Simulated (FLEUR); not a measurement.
# ZnS: 7 runs along one coordinate

System: ZnS (4 atoms in the cell).
Method: Kohn-Sham DFT of a periodic cell, PBE, all-electron, no spin polarisation (FLEUR MaX-R8.1 (later development tree)).

The 7 runs differ only in the geometry, by an even scaling of the cell at fixed fractional positions. The structure derives from an entry of the Crystallography Open Database.

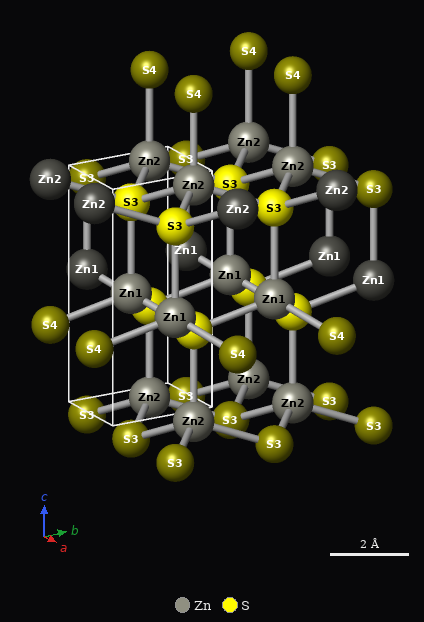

Figure 1. The structure of run 4 (ball-and-stick view of the cell of the calculation, repeated 2 × 2 × 1, seen slightly off an axis; neighbours outside the cell are drawn fainter; atoms are numbered from 1 in the order of the input).

**Input of run 4**
```
<?xml version="1.0" encoding="UTF-8" standalone="no"?>
<fleurInput fleurInputVersion="0.39">
   <comment>
      ZnS                                                                                                 
   </comment>
   <calculationSetup>
      <cutoffs Kmax="4.51" Gmax="14.0" GmaxXC="14.0" numbands="0"/>
      <scfLoop itmax="60" minDistance="0.00001" maxIterBroyd="15" imix="Anderson" alpha="0.05" precondParam="0.0" spinf="2.0" sdNocoIR="T"/>
      <coreElectrons ctail="T" frcor="F" kcrel="0" coretail_lmax="0"/>
      <xcFunctional name="pbe" relativisticCorrections="F"/>
      <magnetism jspins="1"/>
      <soc l_soc="F" theta="0.0" phi="0.0" spav="F"/>
      <expertModes spex="0" secvar="F"/>
      <geometryOptimization l_f="T" forcealpha="1.0" forcemix="BFGS" epsdisp="0.0005" epsforce="0.0002"/>
      <ldaU l_linMix="F" mixParam="0.05" spinf="1.0"/>
   </calculationSetup>
   <cell>
      <bzIntegration valenceElectrons="52.0" mode="hist" fermiSmearingEnergy="0.00183747">
         <kPointListSelection listName="default-1"/>
         <!-- k-points included here -->
         <xi:include xmlns:xi="http://www.w3.org/2001/XInclude" href="kpts.xml"> </xi:include>
      </bzIntegration>
      <!-- symmetry operations included here -->
      <xi:include xmlns:xi="http://www.w3.org/2001/XInclude" href="sym.xml"> </xi:include>
      <bulkLattice scale="1.0">
         <bravaisMatrix>
            <row-1>    7.2017462608505998     0.0000000000000000     0.0000000000000000</row-1>
            <row-2>   -3.6008731304252999     6.2368952134637015     0.0000000000000000</row-2>
            <row-3>    0.0000000000000000     0.0000000000000000    11.7805526607563991</row-3>
         </bravaisMatrix>
      </bulkLattice>
   </cell>
   <atomSpecies>
      <species name="Zinc (Zn)" element="Zn" atomicNumber="30">
         <mtSphere radius="2.09" gridPoints="711" logIncrement="0.017"/>
         <atomicCutoffs lmax="9" lnonsphr="7"/>
         <electronConfig flipSpins="F">
            <coreConfig>(1s1/2) (2s1/2) (2p1/2) (2p3/2)</coreConfig>
            <valenceConfig>(3s1/2) (3p1/2) (3p3/2) (4s1/2) (3d3/2) (3d5/2)</valenceConfig>
         </electronConfig>
         <energyParameters s="4" p="4" d="3" f="4"/>
         <lo type="SCLO" l="0" n="3" eDeriv="0"/>
         <lo type="SCLO" l="1" n="3" eDeriv="0"/>
         <lo type="SCLO" l="1" n="3" eDeriv="1"/>
         <lo type="HELO" l="2" n="4" eDeriv="0"/>
         <lo type="HELO" l="2" n="4" eDeriv="1"/>
         <lo type="SCLO" l="3" n="4" eDeriv="2"/>
      </species>
      <species name="Sulfur (S)" element="S" atomicNumber="16">
         <mtSphere radius="1.84" gridPoints="629" logIncrement="0.018"/>
         <atomicCutoffs lmax="8" lnonsphr="6"/>
         <electronConfig flipSpins="F">
            <coreConfig>(1s1/2) (2s1/2) (2p1/2) (2p3/2)</coreConfig>
            <valenceConfig>(3s1/2) (3p1/2) (3p3/2)</valenceConfig>
            <stateOccupation state="(3p1/2)" spinUp="0.666667" spinDown="0.666667"/>
            <stateOccupation state="(3p3/2)" spinUp="1.333333" spinDown="1.333333"/>
         </electronConfig>
         <energyParameters s="3" p="3" d="3" f="4"/>
         <lo type="SCLO" l="0" n="3" eDeriv="2"/>
         <lo type="SCLO" l="1" n="3" eDeriv="2"/>
         <lo type="SCLO" l="2" n="3" eDeriv="2"/>
         <lo type="SCLO" l="3" n="4" eDeriv="2"/>
      </species>
   </atomSpecies>
   <atomGroups>
      <atomGroup species="Zinc (Zn)">
         <relPos label="                   1">-1.000/3.000 1.000/3.000 1.000/2.000</relPos>
         <relPos label="                   2">1.000/3.000 -1.000/3.000 .0000000000</relPos>
         <force calculate="T" relaxXYZ="TTT"/>
      </atomGroup>
      <atomGroup species="Sulfur (S)">
         <relPos label="                   3">-1.000/3.000 1.000/3.000 -.1150000000</relPos>
         <relPos label="                   4">1.000/3.000 -1.000/3.000 .3850000000</relPos>
         <force calculate="T" relaxXYZ="TTT"/>
      </atomGroup>
   </atomGroups>
   <output dos="F" band="F" slice="F">
      <checks vchk="F" cdinf="F"/>
      <bandDOS minEnergy="-.5*Htr" maxEnergy="0.5*Htr" sigma="0.015" storeEVData="T"/>
      <vacuumDOS vacdos="F" integ="F" star="F" nstars="0" locx1="0.0" locy1="0.0" locx2="0.0" locy2="0.0" nstm="0" tworkf="0.0"/>
      <unfoldingBand unfoldBand="F" supercellX="1" supercellY="1" supercellZ="1"/>
      <plotting iplot="0" polar="F">
         <plot TwoD="T" vec1="  1.0  0.0  0.0" vec2="  0.0  1.0  0.0" vec3="  0.0  0.0  1.0" zero="  0.0  0.0  0.0" file="plot"/>
      </plotting>
      <chargeDensitySlicing numkpt="0" minEigenval="0.0" maxEigenval="0.0" nnne="0" pallst="F"/>
      <specialOutput eonly="F"/>
      <moessbauerParams electricFieldGradient="T" isomerShift="T" coreHyperfine="T" valenceHyperfine="T"/>
      <magneticCircularDichroism mcd="F" energyLo="-10.0" energyUp="0.0"/>
   </output>
  <!-- We include the file relax.xml here to enable relaxations (see documentation) -->
  <xi:include xmlns:xi="http://www.w3.org/2001/XInclude" href="relax.xml"> <xi:fallback/> </xi:include>
</fleurInput>
```

Command:
```bash
inpgen -f crystal.txt -profile fastHighL; fleur_MPI
```

Run 6 has the same physical settings and fractional positions; its lattice vectors (Å) are:
```
   3.861150    0.000000    0.000000
  -1.930575    3.343854    0.000000
   0.000000    0.000000    6.316036
```

**Results, with one run withheld**

| run | volume per atom (Å³) | free energy per atom, from the lowest run given (meV) | gap on the mesh (eV) |
| --- | --- | --- | --- |
| 1 | 18.427 | 40.49 | 2.54 |
| 2 | 18.819 | 23.64 | 2.45 |
| 3 | 19.211 | 11.61 | 2.35 |
| 4 | 19.603 | 3.89 | 2.25 |
| 5 | 19.995 | 0.00 | 2.16 |
| 6 | 20.387 | ? | ? |
| 7 | 20.779 | 2.44 | 1.98 |

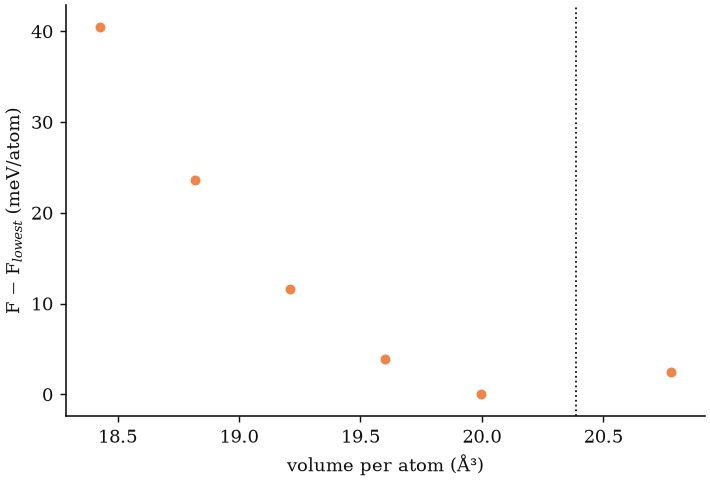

Figure 2. Free energy per atom of the runs given; the dotted line marks run 6.

Estimate the energy of run 6 from the others.

A cubic polynomial in V^(−2/3) (the Birch–Murnaghan form), fitted to the 6 runs given, misses them by at most 0.02 meV per atom. With x = V^(−2/3) − 0.13828 Å⁻², it reads F = 6.456 + 3928.3 x + 5.4948e+05 x² + 7.3925e+05 x³ (meV per atom). At run 6 it gives −0.35 meV per atom, and the run itself gives −0.34. The fit has its minimum at 20.232 Å³ per atom, where V d²F/dV² gives 69.1 GPa. Cell shape and fractional positions are held, so this is the stiffness under even scaling; the relaxed bulk modulus wasn't computed. The gap on the mesh goes, without turning, from 2.54 eV in run 1 to 1.98 eV in run 7; run 6 has 2.07 eV. These are gaps of this functional on this mesh, which can miss the band edges; they aren't the measured gap.

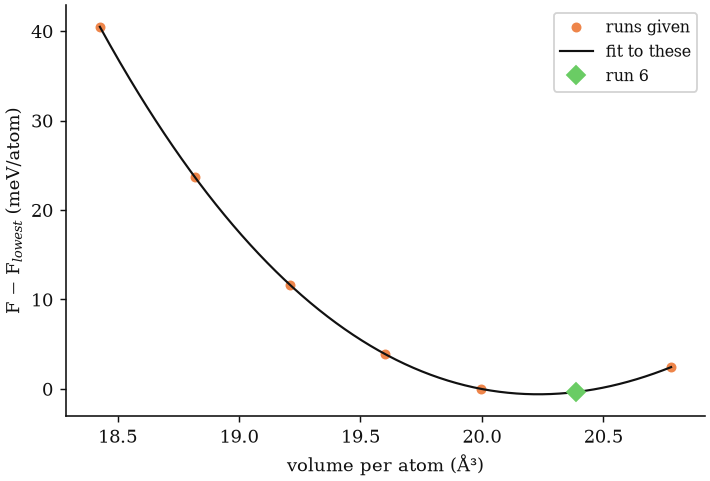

Figure 3. The fit and the withheld run.

**Output (run 6)**
```
Welcome to FLEUR        (www.flapw.de)
      MaX-Release 8.1          (www.max-centre.eu)

 ========== k-point set info ==========
 Selected k-point list: default-1
 k-point list type: mesh
 8 x 8 x 5
 Number of k points: 30

 ------------Calculation Setup---------------------------
 Number of MPI-tasks      :            1
 Number of PE/node        :            1
 Number of OMP-threads    :            1
 Most efficient MPI parallelization for:
           1           2           3           5           6          10          15          30
 Additional eigenvalue parallelization possible
 Number of basis functions:         1031
 Approximate size of matrices (H+S) per k-point:         0.032 GB
 --------------------------------------------------------

 Iteration:     1   Distance:       8.70768476 me/bohr^3

 Iteration:     2   Distance:       7.59893502 me/bohr^3

 Iteration:     3   Distance:       4.50748144 me/bohr^3

 Iteration:     4   Distance:       2.41608489 me/bohr^3

 Iteration:     5   Distance:       2.26989410 me/bohr^3

 Iteration:     6   Distance:       0.38522203 me/bohr^3

 Iteration:     7   Distance:       0.34855422 me/bohr^3

 Iteration:     8   Distance:       0.03541579 me/bohr^3

 Iteration:     9   Distance:       0.02897932 me/bohr^3

 Iteration:    10   Distance:       0.00397028 me/bohr^3

 Iteration:    11   Distance:       0.00163762 me/bohr^3

 Iteration:    12   Distance:       0.00100336 me/bohr^3

 Iteration:    13   Distance:       0.00014899 me/bohr^3

 Iteration:    14   Distance:       0.00008581 me/bohr^3

 Iteration:    15   Distance:       0.00003577 me/bohr^3

 Iteration:    16   Distance:       0.00003205 me/bohr^3

 Iteration:    17   Distance:       0.00001918 me/bohr^3

 Iteration:    18   Distance:       0.00000423 me/bohr^3

 ********************************************************************
 Run finished successfully
 Stop message:
   all done
 ********************************************************************
```

Wall-clock times with 4 atoms in the input: PBE equation of state (6 runs), 6.3 to 9.5 min each; PBE single point, 8.6 min. They ran on one thread of Arm Neoverse V1. The times give a sense of scale, and aren't a controlled comparison. The hosts were shared with other jobs, which can slow a run.
